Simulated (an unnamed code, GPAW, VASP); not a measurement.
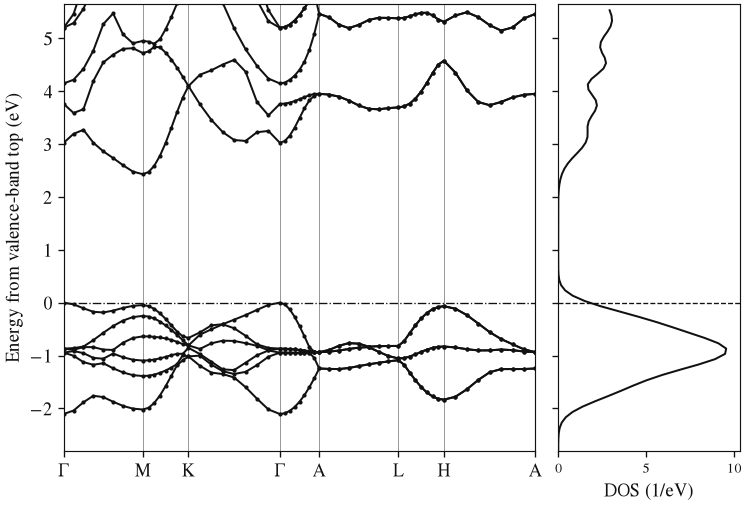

Band structure and density of states. Energies are counted from the top of the valence band. The path runs straight from each named point to the next. The DOS curve is built from the levels of the k mesh with Gaussians 0.55 eV wide, which also blur the band edges; ripples of that width can come from the mesh.

### Which of these calculations gave it?
A. NiAs-type BaO, space group P6_3/mmc (No. 194), 4 atoms in the cell (a = 3.819 Å, c = 6.654 Å (hexagonal axes)); PBEsol
B. HfO₂, space group P4_2/nmc, 6 atoms in the cell (a = 3.588 Å, c = 5.226 Å (tetragonal axes)); r2SCAN
C. bcc K, space group Im-3m (No. 229), 1 atom in the primitive cell (cubic a = 5.395 Å); RPBE+SOC
D. CdI2-type SnSe₂, space group P-3m1, 3 atoms in the cell (a = 3.811 Å, c = 6.136 Å (hexagonal axes)); LDA+SOC

A. The material is gapped. The gap along this path is 2.43 eV, from the valence-band top at Γ to the conduction-band bottom at M; the smallest direct gap, at M, is only slightly larger at 2.48 eV. At M the top valence band lies only 0.04 eV lower. The top valence level at Γ is a single band, not degenerate (spin aside). The top valence band spans 0.9 eV and the lowest conduction band 2.1 eV. A hexagonal (primitive) lattice: the path Γ–M–K–Γ–A–L–H–A runs through the special points of its Brillouin zone.

unnamed code; PBEsol, all-electron LAPW, no spin polarisation, no spin-orbit coupling, 8×8×4 k mesh, Fermi-Dirac smearing of 0.05 eV.

Spin-orbit coupling is left out, which matters for Ba. LDA, GGA and most meta-GGA functionals understate gaps. The cell is at −4 GPa in this functional. The usual form of BaO is rocksalt.

Wall-clock times: RPBE+D4 band structure with spin-orbit coupling in the unnamed code, 15 s on one thread; PBEsol band structure in the unnamed code (4 atoms), 17 s on 2 threads. They ran on various AMD EPYC and Arm Neoverse processors. Each time covers all that its run computed. The hosts were shared with other jobs. The unnamed code was a development build.
